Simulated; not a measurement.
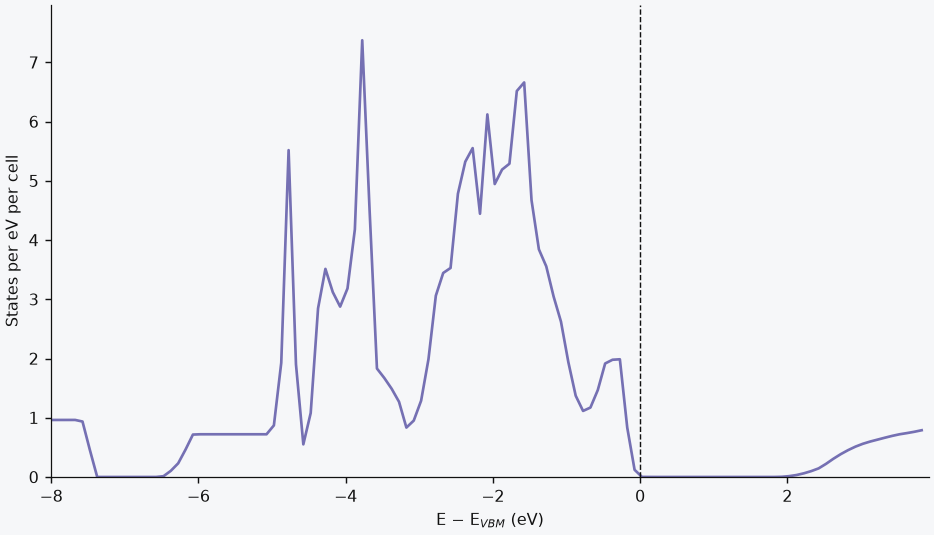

Density of states of AuCN, space group P6mm, 3 atoms in the cell. Level of theory: DFT PBE, scalar-relativistic, plane waves, PAW, no spin polarisation, 6×6×4 k mesh, 420 eV cutoff, Gaussian smearing of 0.1 eV. Energies are counted from the top of the valence band.

There is a gap; over the k points computed it is 1.85 eV. The upper group of valence states starts about 6.4 eV under the valence-band top, with a gap beneath it; it holds about 16 electrons a cell.

The k mesh is coarse for this system. Spin-orbit coupling is left out, which matters for Au.

The PBE single point behind this (3 atoms in its input) took 3.5 s (wall time) on one thread (processor not recorded). The program was a development build.
